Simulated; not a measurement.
Single-point calculation of C6F (part 2 of 3)

The same run, continued: C6F (slab, 7 atoms in the cell); DFT PBE+D3(BJ), scalar-relativistic, plane waves, PAW, spin-polarised; cutoff 420 eV, 12×12×1 k-mesh, Gaussian smearing of 0.05 eV, collinear spins. The structure derives from a Materials Project entry. It belongs to a series of runs on one base structure; here: F lifted by +1.20 A from its best place.

Geometry of the input (Å; fractional positions):
```
2.4649  0.0000  0.0000
1.2325  2.1347  0.0000
0.0000  0.0000  25.7487
C  0.1656  0.1656  0.3301
C  0.4990  0.4990  0.3301
C  0.4979  0.4979  0.4611
C  0.8312  0.8312  0.4612
C  0.8302  0.8302  0.5922
C  0.1635  0.1635  0.5922
F  0.1635  0.1635  0.7475
```

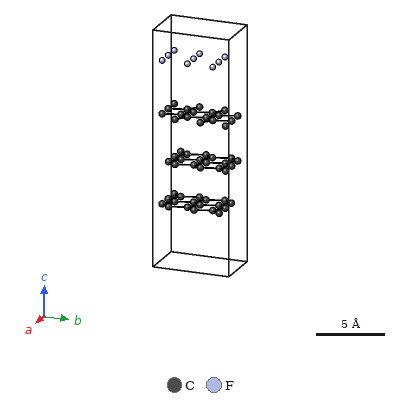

The input geometry (ball-and-stick view of the 3 × 3 repeat of the cell, with the vacuum cut short, seen slightly off an axis).

**Output, continued**
```
SCF iter   1: F=—  HF=-2314.601214 eV  |F-HF|=—  |Δ(HF+E_count)|=         —  Δρ=4.71e-2 (↑4.04e-2 ↓4.71e-2)  dr2=1.12e1  dr2_m=1.70e-1  M=0.710 μB ∫|m|=0.735 μB  β_m=0.30  ethr=3.10e-3  p=-0.000 e·Å  D=-1.80e-7 V/Å  ΔV_dip=0.00 eV  dr2_dipole=3.05e0  V_vac-E_F(+/−)=9.56/9.56 eV  ⟨swp⟩=7.5  Hψ=11052  notcnv=0
efield: sawtooth ramp at fractional position 0.0188 (placed from the atoms, in the widest stretch of the axis that holds none; the zero of the levels goes with the place), width 0.0400; the density the first Hamiltonian is built on has a dipole p = -0.000 e·Å; the dipole correction subtracts the counter field D = -1.80e-7 V/Å, which shifts the + side's vacuum level by +0.00 eV against the − side's; the planar-averaged density in the ramp window peaks in size at 9.8e-7 e/Å³
preconditioner: auto → LDOS  [metal: Δε(μ)=0.033 eV  Ē_g=16.036 eV  σ=0.050 eV  W_gap=0.35  n_scr=16 (ndim 8)  ℏωp=17.8 eV  f_vac=0.484  D(μ)=2.42/eV (n_scr^D=14)]
spin=Collinear: LDOS preconditioning applied to the charge; magnetization (m = ρ↑ − ρ↓) channel mixes plain (no charge-response kernel on spin).
SCF iter   2: F=—  HF=-2312.779487 eV  |F-HF|=—  |Δ(HF+E_count)|=    1.82e0  Δρ=3.11e-2 (↑2.66e-2 ↓3.11e-2)  dr2=5.79e0  dr2_m=8.89e-2  M=0.747 μB ∫|m|=0.770 μB  β_m=0.30  ethr=3.10e-3  p=-0.039 e·Å  D=-5.22e-2 V/Å  ΔV_dip=1.34 eV  dr2_dipole=2.06e0  V_vac-E_F(+/−)=9.82/8.48 eV  ⟨swp⟩=2.3  Hψ=4247  notcnv=0  defer=168  κ⁻¹=1.0e0(r=1)
preconditioner: auto → none  [insulator: Δε(μ)=0.129 eV  Ē_g=15.789 eV  σ=0.050 eV  W_gap=0.93  n_scr=16 (ndim 8)  ℏωp=17.8 eV  f_vac=0.490  D(μ)=0.69/eV (n_scr^D=6)  ε∞_Penn≈2.3]
SCF iter   3: F=—  HF=-2319.998891 eV  |F-HF|=—  |Δ(HF+E_count)|=    7.22e0  Δρ=1.13e-1 (↑1.07e-1 ↓1.13e-1)  dr2=7.15e2  dr2_m=3.86e-2  M=0.983 μB ∫|m|=0.984 μB  β_m=1.00  ethr=3.10e-3  p=-0.390 e·Å  D=-5.20e-1 V/Å  ΔV_dip=13.40 eV  dr2_dipole=6.07e2  V_vac-E_F(+/−)=12.05/-1.35 eV  ⟨swp⟩=6.4  Hψ=7454  notcnv=0  defer=181  κ⁻¹=5.9e-4(r=2)
SCF iter   4: F=—  HF=-2311.371938 eV  |F-HF|=—  |Δ(HF+E_count)|=    8.63e0  Δρ=1.32e-2 (↑1.32e-2 ↓1.06e-2)  dr2=2.23e-1  dr2_m=1.47e-1  M=0.917 μB ∫|m|=0.931 μB  β_m=1.00  ethr=3.10e-3  p=-0.114 e·Å  D=-1.52e-1 V/Å  ΔV_dip=3.91 eV  dr2_dipole=1.29e-1  V_vac-E_F(+/−)=10.30/6.39 eV  ⟨swp⟩=4.3  Hψ=4358  notcnv=0  defer=183  κ⁻¹=1.2e-5(r=3)
SCF iter   5: F=—  HF=-2311.430197 eV  |F-HF|=—  |Δ(HF+E_count)|=   5.83e-2  Δρ=6.81e-3 (↑4.41e-3 ↓6.81e-3)  dr2=1.57e-1  dr2_m=1.84e-2  M=0.915 μB ∫|m|=0.937 μB  β_m=1.00  ethr=7.20e-4  p=-0.125 e·Å  D=-1.67e-1 V/Å  ΔV_dip=4.29 eV  dr2_dipole=1.12e-1  V_vac-E_F(+/−)=10.37/6.08 eV  ⟨swp⟩=3.1  Hψ=4527  notcnv=0  defer=193  κ⁻¹=5.9e-6(r=4)
SCF iter   6: F=—  HF=-2311.464294 eV  |F-HF|=—  |Δ(HF+E_count)|=   3.41e-2  Δρ=6.67e-3 (↑2.88e-3 ↓6.67e-3)  dr2=6.17e-1  dr2_m=8.17e-3  M=0.839 μB ∫|m|=0.864 μB  β_m=0.30  ethr=5.07e-4  p=-0.139 e·Å  D=-1.86e-1 V/Å  ΔV_dip=4.78 eV  dr2_dipole=3.25e-1  V_vac-E_F(+/−)=10.12/5.34 eV  ⟨swp⟩=3.2  Hψ=3209  notcnv=0  defer=207  κ⁻¹=3.4e-6(r=5)
SCF iter   7: F=—  HF=-2311.480741 eV  |F-HF|=—  |Δ(HF+E_count)|=   1.64e-2  Δρ=2.47e-3 (↑2.47e-3 ↓2.44e-3)  dr2=1.03e-1  dr2_m=2.05e-3  M=0.917 μB ∫|m|=0.940 μB  β_m=1.00  ethr=5.07e-4  p=-0.144 e·Å  D=-1.93e-1 V/Å  ΔV_dip=4.96 eV  dr2_dipole=8.08e-2  V_vac-E_F(+/−)=10.35/5.38 eV  ⟨swp⟩=2.4  Hψ=2279  notcnv=0  defer=204  κ⁻¹=9.7e-7(r=6)
SCF iter   8: F=—  HF=-2311.485154 eV  |F-HF|=—  |Δ(HF+E_count)|=   4.41e-3  Δρ=2.17e-3 (↑1.59e-3 ↓2.17e-3)  dr2=1.88e-2  dr2_m=1.36e-3  M=0.941 μB ∫|m|=0.964 μB  β_m=1.00  ethr=3.33e-4  p=-0.151 e·Å  D=-2.01e-1 V/Å  ΔV_dip=5.18 eV  dr2_dipole=8.74e-3  V_vac-E_F(+/−)=10.34/5.16 eV  ⟨swp⟩=2.2  Hψ=2840  notcnv=0  defer=206  κ⁻¹=7.7e-7(r=7)
SCF iter   9: F=—  HF=-2311.488623 eV  |F-HF|=—  |Δ(HF+E_count)|=   3.47e-3  Δρ=1.39e-3 (↑1.23e-3 ↓1.39e-3)  dr2=1.37e-2  dr2_m=6.63e-5  M=0.944 μB ∫|m|=0.968 μB  β_m=1.00  ethr=6.06e-5  p=-0.156 e·Å  D=-2.08e-1 V/Å  ΔV_dip=5.36 eV  dr2_dipole=3.23e-3  V_vac-E_F(+/−)=10.32/4.96 eV  ⟨swp⟩=2.9  Hψ=2209  notcnv=0  defer=209  κ⁻¹=3.1e-8(r=8)
SCF iter  10: F=—  HF=-2311.490379 eV  |F-HF|=—  |Δ(HF+E_count)|=   1.76e-3  Δρ=9.05e-4 (↑8.69e-4 ↓9.05e-4)  dr2=9.73e-3  dr2_m=5.91e-6  M=0.945 μB ∫|m|=0.968 μB  β_m=1.20  ethr=4.43e-5  p=-0.162 e·Å  D=-2.16e-1 V/Å  ΔV_dip=5.56 eV  dr2_dipole=1.97e-3  V_vac-E_F(+/−)=10.32/4.75 eV  ⟨swp⟩=2.7  Hψ=2190  notcnv=0  defer=209
Mixer restart at iter 10: flushing history
spin-set hold released at iteration 10 (site moments contracting): the magnetisation degrees of freedom join the quasi-Newton model from the next iteration; the mixer history was flushed
SCF iter  11: F=—  HF=-2311.496718 eV  |F-HF|=—  |Δ(HF+E_count)|=   6.34e-3  Δρ=2.25e-3 (↑8.98e-4 ↓2.25e-3)  dr2=8.99e-2  dr2_m=1.09e-3  M=0.970 μB ∫|m|=0.993 μB  β_m=1.20  ethr=3.14e-5  p=-0.178 e·Å  D=-2.38e-1 V/Å  ΔV_dip=6.12 eV  dr2_dipole=6.24e-2  V_vac-E_F(+/−)=10.36/4.24 eV  ⟨swp⟩=3.7  Hψ=3132  notcnv=0  defer=213  κ⁻¹=1.0e0(r=1)
density mixer auto → broyden: no gap read (density of states about μ 0.59 of a free-electron gas's, 16 screened modes)
SCF iter  12: F=—  HF=-2311.493090 eV  |F-HF|=—  |Δ(HF+E_count)|=   3.63e-3  Δρ=4.67e-3 (↑1.03e-3 ↓4.67e-3)  dr2=1.90e-1  dr2_m=7.14e-3  M=0.884 μB ∫|m|=0.909 μB  β_m=1.20  ethr=3.14e-5  p=-0.164 e·Å  D=-2.20e-1 V/Å  ΔV_dip=5.66 eV  dr2_dipole=5.90e-2  V_vac-E_F(+/−)=10.23/4.58 eV  ⟨swp⟩=2.4  Hψ=2813  notcnv=0  defer=205  κ⁻¹=6.8e-2(r=2)
SCF iter  13: F=—  HF=-2311.490959 eV  |F-HF|=—  |Δ(HF+E_count)|=   2.13e-3  Δρ=1.12e-3 (↑4.76e-4 ↓1.12e-3)  dr2=7.97e-3  dr2_m=2.59e-4  M=0.952 μB ∫|m|=0.975 μB  β_m=1.20  ethr=3.14e-5  p=-0.169 e·Å  D=-2.26e-1 V/Å  ΔV_dip=5.81 eV  dr2_dipole=1.24e-3  V_vac-E_F(+/−)=10.33/4.52 eV  ⟨swp⟩=2.3  Hψ=2168  notcnv=0  defer=201  κ⁻¹=1.1e-4(r=3)
SCF iter  14: F=—  HF=-2311.491427 eV  |F-HF|=—  |Δ(HF+E_count)|=   4.68e-4  Δρ=5.41e-4 (↑2.02e-4 ↓5.41e-4)  dr2=3.05e-3  dr2_m=6.68e-5  M=0.948 μB ∫|m|=0.972 μB  β_m=1.20  ethr=2.57e-5  p=-0.173 e·Å  D=-2.31e-1 V/Å  ΔV_dip=5.95 eV  dr2_dipole=9.40e-5  V_vac-E_F(+/−)=10.32/4.37 eV  ⟨swp⟩=2.2  Hψ=2908  notcnv=0  defer=197  κ⁻¹=1.9e-5(r=4)
SCF iter  15: F=—  HF=-2311.491409 eV  |F-HF|=—  |Δ(HF+E_count)|=   1.79e-5  Δρ=1.63e-4 (↑1.10e-4 ↓1.63e-4)  dr2=1.17e-3  dr2_m=3.98e-6  M=0.944 μB ∫|m|=0.968 μB  β_m=1.20  ethr=9.84e-6  p=-0.175 e·Å  D=-2.33e-1 V/Å  ΔV_dip=6.00 eV  dr2_dipole=6.82e-4  V_vac-E_F(+/−)=10.31/4.31 eV  ⟨swp⟩=2.5  Hψ=2098  notcnv=0  defer=197  κ⁻¹=1.9e-5(r=5)
SCF iter  16: F=—  HF=-2311.491436 eV  |F-HF|=—  |Δ(HF+E_count)|=   2.66e-5  Δρ=9.10e-5 (↑8.66e-5 ↓9.10e-5)  dr2=5.85e-4  dr2_m=1.08e-7  M=0.942 μB ∫|m|=0.966 μB  β_m=1.20  ethr=3.79e-6  p=-0.174 e·Å  D=-2.32e-1 V/Å  ΔV_dip=5.98 eV  dr2_dipole=3.01e-4  V_vac-E_F(+/−)=10.31/4.33 eV  ⟨swp⟩=2.1  Hψ=2127  notcnv=0  defer=197  κ⁻¹=8.7e-6(r=6)
SCF iter  17: F=—  HF=-2311.491423 eV  |F-HF|=—  |Δ(HF+E_count)|=   1.21e-5  Δρ=7.61e-5 (↑2.26e-5 ↓7.61e-5)  dr2=6.61e-5  dr2_m=1.64e-6  M=0.942 μB ∫|m|=0.965 μB  β_m=1.20  ethr=1.89e-6  p=-0.174 e·Å  D=-2.33e-1 V/Å  ΔV_dip=6.00 eV  dr2_dipole=4.52e-5  V_vac-E_F(+/−)=10.31/4.31 eV  ⟨swp⟩=1.9  Hψ=2006  notcnv=0  defer=197  κ⁻¹=8.3e-7(r=7)
SCF iter  18: F=—  HF=-2311.491424 eV  |F-HF|=—  |Δ(HF+E_count)|=   8.50e-7  Δρ=5.52e-5 (↑1.78e-5 ↓5.52e-5)  dr2=5.70e-5  dr2_m=8.65e-7  M=0.944 μB ∫|m|=0.967 μB  β_m=1.20  ethr=2.13e-7  p=-0.175 e·Å  D=-2.33e-1 V/Å  ΔV_dip=6.01 eV  dr2_dipole=4.29e-5  V_vac-E_F(+/−)=10.31/4.30 eV  ⟨swp⟩=2.0  Hψ=2287  notcnv=0  defer=197  κ⁻¹=1.7e-7(r=8)
SCF iter  19: F=—  HF=-2311.491424 eV  |F-HF|=—  |Δ(HF+E_count)|=   7.51e-7  Δρ=1.72e-5 (↑8.63e-6 ↓1.72e-5)  dr2=6.42e-6  dr2_m=6.82e-8  M=0.943 μB ∫|m|=0.967 μB  β_m=1.20  ethr=1.84e-7  p=-0.175 e·Å  D=-2.33e-1 V/Å  ΔV_dip=6.00 eV  dr2_dipole=3.74e-7  V_vac-E_F(+/−)=10.31/4.31 eV  ⟨swp⟩=1.4  Hψ=1846  notcnv=0  defer=197  κ⁻¹=4.6e-8(r=8)
SCF iter  20: F=—  HF=-2311.491424 eV  |F-HF|=—  |Δ(HF+E_count)|=   3.37e-7  Δρ=2.12e-5 (↑6.72e-6 ↓2.12e-5)  dr2=7.94e-6  dr2_m=1.22e-7  M=0.943 μB ∫|m|=0.966 μB  β_m=1.20  ethr=2.07e-8  p=-0.175 e·Å  D=-2.33e-1 V/Å  ΔV_dip=6.00 eV  dr2_dipole=6.02e-6  V_vac-E_F(+/−)=10.31/4.31 eV  ⟨swp⟩=1.9  Hψ=2137  notcnv=0  defer=197  κ⁻¹=3.5e-8(r=8)
iter 21 met the thresholds in force, and the SCF goes on: an eigenvalue changes by 6.13 meV, over its tolerance of 0.50 meV (output.eigenvalues, Limitations)
SCF iter  21: F=-2311.491424 eV  HF=-2311.491424 eV  |F-HF|=8.08e-9  |Δ(HF+E_count)|=   2.11e-7  Δρ=1.57e-6 (↑8.03e-7 ↓1.57e-6)  dr2=2.45e-8  dr2_m=8.53e-10  M=0.943 μB ∫|m|=0.966 μB  β_m=1.20  ethr=3.23e-10  p=-0.175 e·Å  D=-2.33e-1 V/Å  ΔV_dip=6.00 eV  dr2_dipole=4.69e-10  V_vac-E_F(+/−)=10.31/4.30 eV  ⟨swp⟩=22.6  Hψ=19495  notcnv=0  κ⁻¹=2.7e-7(r=8)
iter 22 met the thresholds in force, and the SCF goes on: an eigenvalue changes by 3.11 meV, over its tolerance of 0.50 meV (output.eigenvalues, Limitations)
SCF iter  22: F=-2311.491424 eV  HF=-2311.491424 eV  |F-HF|=5.64e-8  |Δ(HF+E_count)|=   1.26e-8  Δρ=2.27e-6 (↑4.08e-7 ↓2.27e-6)  dr2=4.57e-8  dr2_m=1.53e-9  M=0.943 μB ∫|m|=0.966 μB  β_m=1.00  ethr=7.91e-11  p=-0.175 e·Å  D=-2.33e-1 V/Å  ΔV_dip=6.00 eV  dr2_dipole=1.49e-8  V_vac-E_F(+/−)=10.31/4.30 eV  ⟨swp⟩=10.5  Hψ=12438  notcnv=0
Mixer restart at iter 22: flushing history
SCF iter  23: F=-2311.491232 eV  HF=-2311.491427 eV  |F-HF|=1.95e-4  |Δ(HF+E_count)|=   3.14e-6  Δρ=1.09e-4 (↑1.93e-5 ↓1.09e-4)  dr2=1.24e-4  dr2_m=3.45e-6  M=0.942 μB ∫|m|=0.965 μB  β_m=1.00  ethr=7.91e-11  p=-0.174 e·Å  D=-2.33e-1 V/Å  ΔV_dip=6.00 eV  dr2_dipole=7.35e-5  V_vac-E_F(+/−)=10.31/4.31 eV  ⟨swp⟩=3.0  Hψ=3530  notcnv=0  κ⁻¹=1.0e0(r=1)
SCF iter  24: F=-2311.491420 eV  HF=-2311.491424 eV  |F-HF|=3.43e-6  |Δ(HF+E_count)|=   3.02e-6  Δρ=6.40e-6 (↑5.32e-6 ↓6.40e-6)  dr2=2.69e-6  dr2_m=2.13e-9  M=0.943 μB ∫|m|=0.966 μB  β_m=1.00  ethr=7.91e-11  p=-0.175 e·Å  D=-2.33e-1 V/Å  ΔV_dip=6.00 eV  dr2_dipole=7.88e-7  V_vac-E_F(+/−)=10.31/4.30 eV  ⟨swp⟩=3.0  Hψ=3480  notcnv=0  κ⁻¹=3.6e-3(r=2)
SCF iter  25: F=-2311.491424 eV  HF=-2311.491424 eV  |F-HF|=2.79e-10  |Δ(HF+E_count)|=   1.22e-7  Δρ=3.54e-7 (↑8.54e-8 ↓3.54e-7)  dr2=1.01e-9  dr2_m=3.56e-11  M=0.943 μB ∫|m|=0.966 μB  ethr=7.91e-11  p=-0.175 e·Å  D=-2.33e-1 V/Å  ΔV_dip=6.00 eV  dr2_dipole=3.20e-10  V_vac-E_F(+/−)=10.31/4.30 eV  ⟨swp⟩=8.6  Hψ=12643  notcnv=0
SCF 1 converged in 25 iterations: F = -2311.491424 eV  dr2 = 1.01e-9
  greatest PAW one-centre occupation: 0.943 electrons in one spin orbital (limit 2), on the F atom at site 6 (counted from 0), in its partial waves of l = 0
WARN: The output density's exchange-correlation potential varies sharply where the density is thin. Do not read a vacuum level from v_tot or v_xc, or from such a field of the output density. On a cell that repeats whose density bears no net charge and no dipole along the vacuum's axis use v_es (v_loc + v_h of the components); under efield.dipole_correction with no amplitude use v_es + v_field, which holds any external_charges[].barrier, or the levels of the report's work_function block, which leave it out; under a non-zero efield.amplitude the vacuum is tilted and has no level; on a cell that repeats and bears such a dipole with no correction it is tilted too, and efield.dipole_correction with no amplitude gives each side of its ramp a level where efield: is served; in a cell that repeats whose density bears a net charge (total_charge, or a fill off its count) it is curved and has none; of a slab under crystal.periodic whose density bears no net charge use v_es, which has a level on each side, short of where the two are joined; of another it falls or rises all the way out and has none; of a slab beside external_charges read slab_vacuum_level instead, which it has where they leave it neutral. The grid or the basis barely resolves most such structure, and the values can differ between equally converged runs; as a rule a tighter scf.convergence.dr2_threshold does not remove it. Where the density itself ripples (under the LDA too) a higher basis.ecutwfc lessens it. The files hold the spikes' plane waves up to the density's cutoff. Files: v_tot_of_output_density and the like, and their columns of v_z.tsv (output.write_potential); v_xc_of_output_density and the like, and their columns of v_comp_z.tsv (output.write_potential_components). Measured: with its Gaussian average of σ = 0.25 Å subtracted twice, the exchange-correlation potential is over 0.1 eV at 1289 of the grid points where the equally averaged density (valence and model cores) is under 1e-3 e/Å³, and 1.62 eV at the most among them, at an averaged density of 1.8e-6 e/Å³. The input density's (outcome.potential() and, of a run that writes arrays, v_tot and v_xc) is over 0.1 eV, so measured, at 1209 points of its own thin density, 1.66 eV at the most. See output.write_potential in the manual, Limitations
this state was not tested for a lower state beside it, because the mixer in use, unlike msr1, does not test its closes by its own steps (another_mixer; see scf.mixing.algorithm and scf.lower_state_search)
SCF converged after 25 iterations
an eigenvalue changed by more than its tolerance at an iteration that met the thresholds in force, so the SCF went on 2 times, its first undamped step at iteration 22: the last check found none over its tolerance
Magnetization: 0.9431 μB (15.9715 up, 15.0285 down)
Absolute magnetization: 0.9666 μB (∫|ρ↑−ρ↓|, with the PAW one-centre terms)
Spin contamination: 0.0079 ħ² per cell (⟨S²⟩ above its minimum at these occupations)
```

The PBE+D3(BJ) single point behind this (7 atoms in its input) needed 91 s (wall time) on one thread of AMD EPYC 7R43 (Zen 3), with a peak memory of 0.51 GiB. Command: `dft run input.yaml --threads 1 --pin off --max-ram 2560MiB --backend cpu --events-out ev --progress --plain --runs-dir out`. The host was shared, and the program was a development build.
